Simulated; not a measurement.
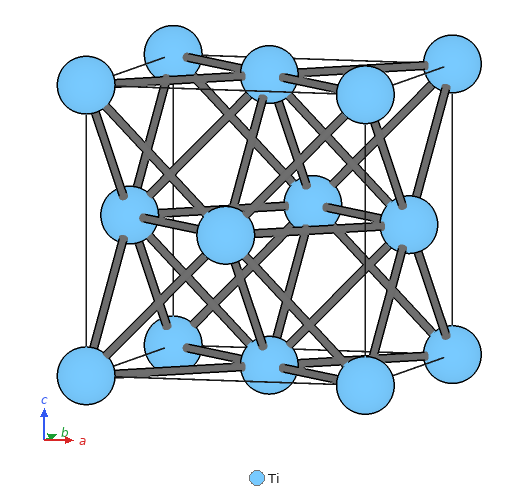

The figure gives a ball-and-stick picture of the atoms, viewed slightly off an axis. The parallelepiped is the conventional unit cell.

Ti, face-centred cubic (Cu type), space group Fm-3m (No. 225), a = 4.112 Å, b = 4.112 Å, c = 4.112 Å, α = 90.00°, β = 90.00°, γ = 90.00°. Origin of the cell: a structure as deposited in the Crystallography Open Database. Earlier steps of the study may have refined or changed the cell and positions. It was run through an electronic-structure code as a DFT input.

This one geometry was computed with an electronic-structure code (DFT, plane waves, PAW) at three levels of theory: LDA, r2SCAN and PBE.

Q: Which level gives the highest pressure at this volume, and what does that say about its equilibrium volume?

A: Highest: r2SCAN (-0.1 GPa) and PBE (0.0 GPa), which points to the largest equilibrium volume. Lowest, with the smallest volume: LDA (-8.7 GPa). Levels within 0.5 GPa of each other can't be told apart.

Q: How does the band gap change with the level of theory?

A: All levels give a metal.

Q: Collect the results in a table.

A:
| level | cutoff (eV) | k-mesh of the run's cell | gap (eV) | pressure (GPa) |
| --- | --- | --- | --- | --- |
| LDA | 420 | 18×18×18 | metal | -8.7 |
| r2SCAN | 500 | 18×18×18 | metal | -0.1 |
| PBE | 420 | 18×18×18 | metal | 0.0 |

Gaps are taken on the k-mesh or band path of each run.

Wall times: PBE single point, 7 s; LDA single point, 11 s; r2SCAN single point, 16 s. They ran on one thread of Intel Xeon Platinum 8488C (Sapphire Rapids). Launch command: `dft run input.yaml --threads 1 --pin off --max-ram 2560MiB --backend cpu --events-out ev --progress --plain --runs-dir out`. This isn't a like-for-like benchmark. The hosts were shared, so the times are rough. The program was a development build.
